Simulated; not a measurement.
System: SnSe₂, space group P-3m1 (No. 164).

Structure:
```
Sn Se
1.0
     3.81100    0.00000    0.00000
    -1.90550    3.30042    0.00000
     0.00000    0.00000    6.13600
Sn Se
1 2
Direct
  0.00000 0.00000 0.00000
  0.66667 0.33333 0.75100
  0.33333 0.66667 0.24900
```

How it was computed, with an electronic-structure code: plane-wave DFT, no spin polarisation; energies at scaled volumes of the given cell, shape and fractions fixed, counted from the fit's minimum, third-order Birch-Murnaghan fit. Level: r2SCAN.

- k mesh: 8×8×5
- occupations: Fermi–Dirac
- smearing width: 0.05 eV
- potentials: built-in PAW
- wave cutoff: 500 eV
- density cutoff: 2000 eV

Predict the energy and pressure against volume. The volume takes the values 24.18, 24.70, 25.21, 25.73, 26.24, 26.76, 27.27 Å³/atom.

A third-order Birch–Murnaghan fit gives V0 = 27.00 Å³/atom, B0 = 66.1 GPa and B′ = 4.7. The energy is 74.64 meV/atom at volume 24.18 Å³/atom and 0.55 meV/atom at 27.27 Å³/atom; the lowest computed point is at volume 26.76 Å³/atom (0.46 meV/atom), in a single well. The pressure falls from 9.43 GPa at volume 24.18 Å³/atom to −0.64 GPa at 27.27 Å³/atom, and changes sign near 27.01 Å³/atom.

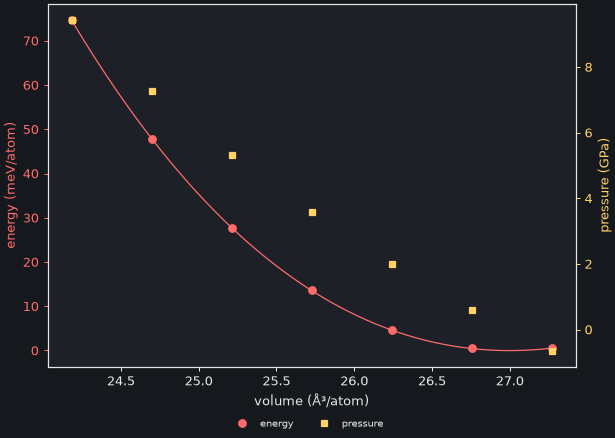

Note: shape and atomic fractions are frozen while scaling, which makes layered, chain and framework solids too stiff.

A run of the r2SCAN equation of state behind this (3 atoms in its input) needed 43 s of wall time on one thread of Intel Xeon at 2.3 GHz. The host was shared, and the program was a development build.
